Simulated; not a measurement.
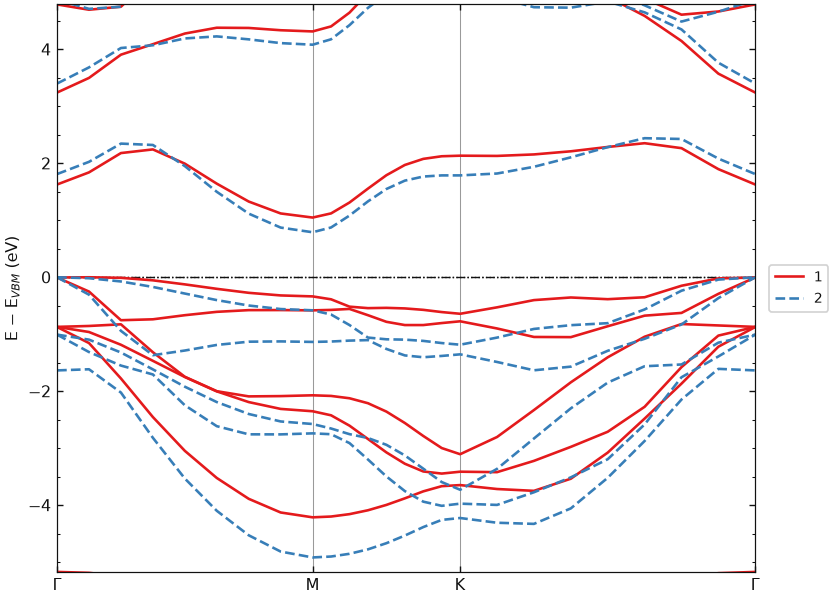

Band structures of SnSeS (slab), 3 atoms in the cell, in two conditions, on a common k axis. Each is counted from its own valence-band top. Computed with an electronic-structure code: DFT PBE+D3(BJ), scalar-relativistic, plane waves, PAW, no spin polarisation.

**Which set of bands belongs to which condition: +2 % biaxial strain or −2 % biaxial strain?**

1: +2 % biaxial strain; 2: −2 % biaxial strain. With +2 % biaxial strain the gap along the path is 1.05 eV, indirect; with −2 % biaxial strain the gap along the path is 0.79 eV, indirect.

The top valence band spans 0.6 eV in the first set and 1.2 eV in the second.

Of two timed runs behind this (PBE+D3(BJ) relaxation), the shorter needed 47 s of wall time and the longer 50 s, on one thread of Intel Xeon 6975P-C (Granite Rapids). Shared hosts; development build.
